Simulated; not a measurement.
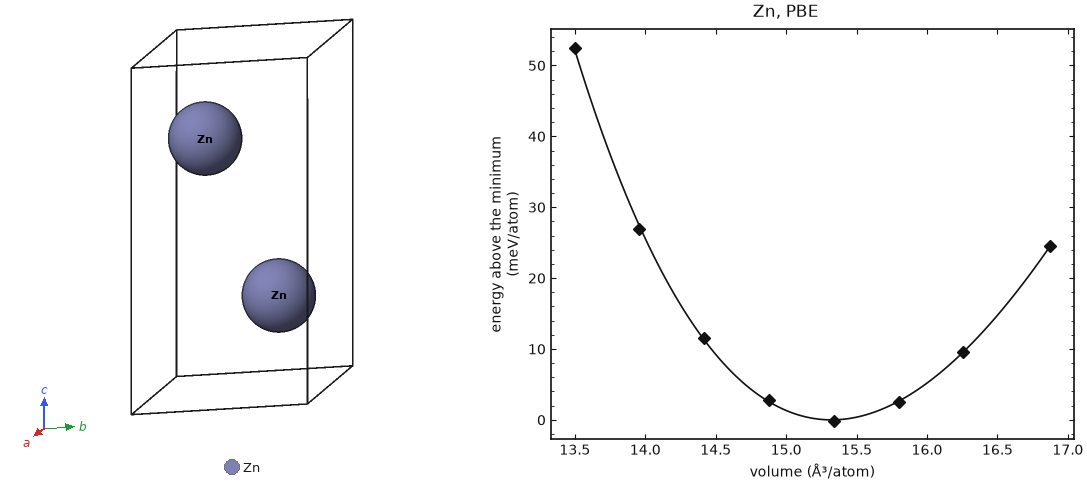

Plotted: energy above the minimum against volume for Zn, space group P6_3/mmc (No. 194). The conventional cell is drawn beside the plot.

The given structure:
```
CELL_PARAMETERS angstrom
2.63332 0.00000 0.00000
-1.31666 2.28052 0.00000
0.00000 0.00000 5.10824
ATOMIC_POSITIONS crystal
Zn 0.33333 0.66667 0.25000
Zn 0.66667 0.33333 0.75000
```

Method: third-order Birch-Murnaghan fit to density functional energies at scaled volumes of the given relaxed cell, shape and atoms relaxed at each volume (as far as symmetry leaves them free); energies count from the fitted minimum; plane waves with PAW datasets, Γ-centred k mesh. Level: PBE, no spin polarisation.

wave cutoff 420 eV; k mesh 18×18×8; occupations Gaussian; smearing width 0.1 eV.

This calculation gives: equilibrium volume 15.32 Å³/atom and bulk modulus 60.3 GPa.

Now the level changes from PBE to r2SCAN. The second calculation uses wave cutoff 500.0 eV. What happens?

The equilibrium volume falls from 15.32 to 14.55 Å³/atom (−5.0 %) and the bulk modulus rises from 60.3 to 66.2 GPa (+10 %).

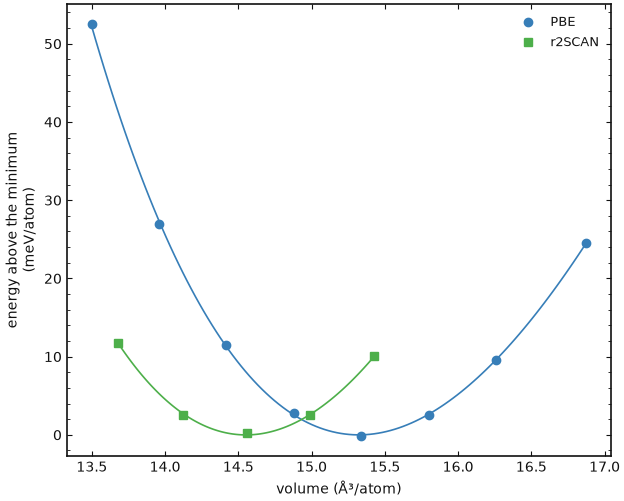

The two results together.

V0 and the bulk modulus come from third-order Birch–Murnaghan fits.

Wall times with 2 atoms in the input, where recorded: PBE fixed-volume relaxation (7 runs), 17 to 23 s each; PBE cell relaxation, 26 s; r2SCAN fixed-volume relaxation (4 runs), 59 to 79 s each; r2SCAN cell relaxation, 89 s. They ran on one thread of Arm Neoverse V1 or Arm Neoverse V2. Each time covers all that its run computed. The hosts were shared, and the program was a development build.
